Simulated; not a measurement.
Cell and atoms:

```cif
data_structure
_symmetry_space_group_name_H-M 'P 1'
_symmetry_Int_Tables_number 1
_cell_length_a 3.0742
_cell_length_b 3.0742
_cell_length_c 16.2862
_cell_angle_alpha 90.000
_cell_angle_beta 90.000
_cell_angle_gamma 120.000
_cell_volume 133.29
loop_
_atom_site_label
_atom_site_type_symbol
_atom_site_fract_x
_atom_site_fract_y
_atom_site_fract_z
_atom_site_occupancy
Na1 Na 0.00000 0.00000 0.00000 1
Fe1 Fe 0.66667 0.33333 0.83333 1
O1 O 0.00000 0.00000 0.76587 1
O2 O 0.33333 0.66667 0.90080 1
Na2 Na 0.66667 0.33333 0.33333 1
Fe2 Fe 0.33333 0.66667 0.16667 1
O3 O 0.66667 0.33333 0.09920 1
O4 O 0.00000 0.00000 0.23413 1
Na3 Na 0.33333 0.66667 0.66667 1
Fe3 Fe 0.00000 0.00000 0.50000 1
O5 O 0.33333 0.66667 0.43254 1
O6 O 0.66667 0.33333 0.56746 1
```

Work out the structure from the coordinates.

The structure is one of NaFeO$_{2}$. The lattice is rhombohedral (trigonal R) and the space group R-3m (No. 166). Its structure type: α-NaFeO₂ type. The cell comprises 3 formula units: 3 Na, 3 Fe, 6 O. The polyhedra are FeO6 octahedra; they share edges. Na sits among six O in a distorted octahedral arrangement at 2.40 Å. Each Fe has six O in a distorted octahedral arrangement at 2.09 Å. The coordination shell of O holds three Fe and three Na in a distorted octahedral arrangement (2.09 Å to Fe, 2.40 Å to Na). With all bonds counted the structure is a three-dimensional framework. Leaving out the bonds to Na, what remains is FeO2 layers parallel to (001).

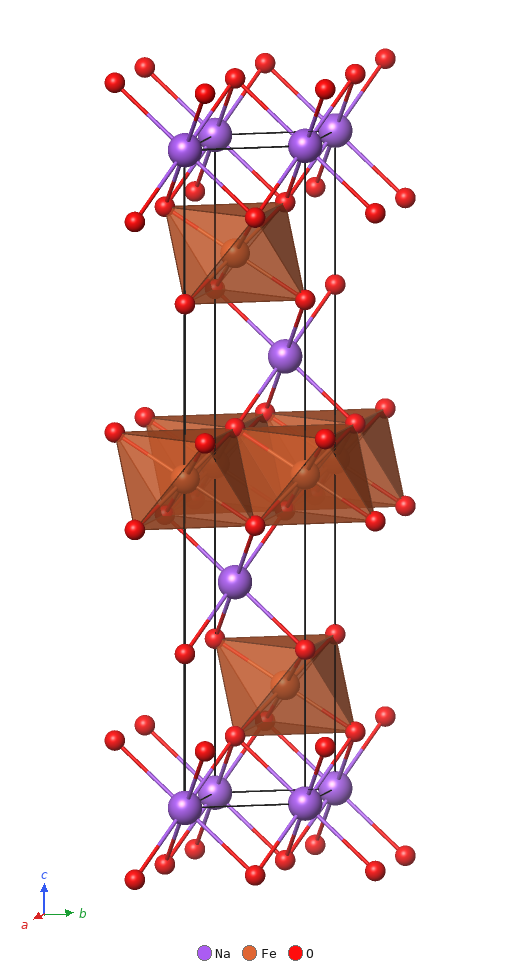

This polyhedral model is shown slightly off an axis. Lines trace the edges of the conventional unit cell. Some neighbours outside the box are added.

The initial geometry was a structure listed in the Materials Project. Relaxation method: DFT PBE+U, scalar-relativistic, plane waves, PAW.

Timing: the PBE+U cell relaxation behind this (4 atoms in its input) took 3.8 min on one thread of Intel Xeon Platinum 8259CL (Skylake/Cascade Lake), with a peak memory of 0.8 GiB. Launch command: `dft run input.yaml --threads 1 --pin off --max-ram 2560MiB --backend cpu --events-out ev --progress --plain --runs-dir out`. The host was shared with other jobs. The program was a development build.
